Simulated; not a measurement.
Consider In₁₉P₁₈ (cell with a defect).

```xyz
37
Lattice="-6.3094 3.6427 -6.9051 6.3094 3.6427 -6.9051 0.0000 -7.2855 -6.9051" Properties=species:S:1:pos:R:3 pbc="T T T"
In   -0.0047   -2.4237   -3.4661
In   -2.1069    1.2174   -3.4662
In   -2.1374    1.2352  -10.3586
In    2.1281    1.2351  -10.3585
In    2.0976    1.2174   -3.4661
In   -4.0335   -2.3221  -10.5415
In   -0.0047   -2.4590  -10.3587
In   -0.0047    4.6560  -10.5414
In    4.0240   -2.3222  -10.5415
In   -2.0690   -1.1881   -6.9021
In   -4.2021    2.4272   -6.9209
In    2.0596   -1.1880   -6.9022
In   -0.0047    2.4671  -13.8826
In   -0.0047    2.3876   -6.9020
In   -0.0047   -4.8428   -6.9209
In   -2.1379   -1.2279  -13.8827
In    4.1926    2.4273   -6.9210
In    2.1285   -1.2278  -13.8828
P    -0.0048    4.8889  -14.6888
P     4.2260   -2.4386  -14.6889
P    -2.1088    1.2186   -7.7866
P     2.0993    1.2187   -7.7865
P    -4.2353   -2.4388  -14.6888
P     2.1655    1.2568  -14.7543
P    -0.0047   -2.4258   -7.7867
P    -0.0047   -2.5023  -14.7543
P    -2.1749    1.2568  -14.7542
P     4.2122    2.4383  -11.2269
P     2.1041   -1.2136  -18.1402
P    -4.2216    2.4384  -11.2269
P    -0.0046    2.2757  -11.3187
P    -0.0047   -4.8655  -11.2269
P    -0.0047    2.4386  -18.1403
P    -1.9721   -1.1321  -11.3188
P    -2.1134   -1.2136  -18.1402
P     1.9627   -1.1321  -11.3188
In   -0.0047    0.0039  -16.0550
```

The program warned that a starting moment wasn't kept; spin-polarised, but the moments vanished.

The calculation used DFT PBE, scalar-relativistic, plane waves, PAW.

Predict the valence pseudo-density and electron localisation function between the atoms.

Answer. In–P (2.50 Å): the density is about 0.48 e/Å³ at the midpoint; the ELF peaks at about 0.90 in the valence shell of P, 0.9 Å from its nucleus, and is about 0.55 at the midpoint.
In–P (2.57 Å): ρ is about 0.43 e/Å³ halfway; the ELF peaks at about 0.90 in the valence shell of P, 0.9 Å from its nucleus, and is about 0.55 at the midpoint.
In–P (2.82 Å): ρ is about 0.26 e/Å³ halfway; the ELF peaks at about 0.75 in the valence shell of P, 0.8 Å from its nucleus, and drops to about 0.20 between the two atoms.

Does the calculation give a band gap?

Answer. It has no gap at the Fermi level at this level of theory.

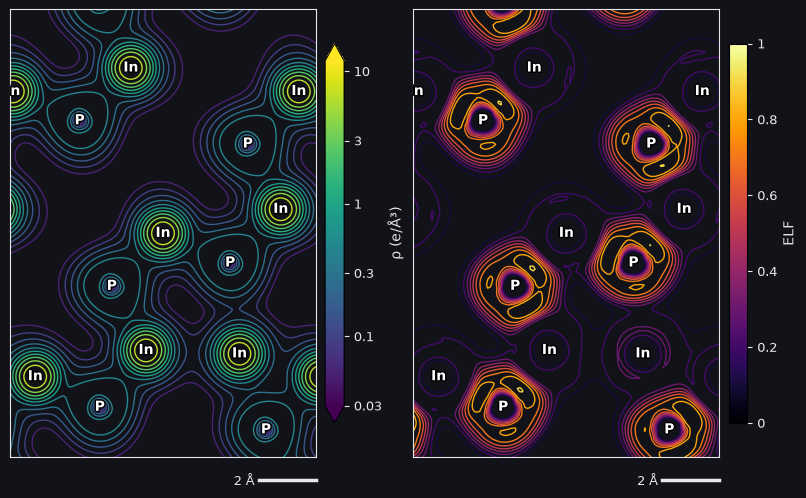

Computed valence pseudo-density and electron localisation function on the (11̄0) plane of the calculation cell, in this order. 

The density is the valence pseudo-density of a PAW calculation; it isn't the true density close to the nuclei.

A run of the PBE relaxation behind this (37 atoms in its input) needed 7.9 min on 4 threads of Intel Xeon 6975P-C (Granite Rapids), with a peak memory of 4.1 GiB. Command: `dft run input.yaml --threads 4 --pin off --max-ram 10240MiB --backend cpu --events-out ev --progress --plain --runs-dir out`. The host was shared with other jobs. The program was a development build.
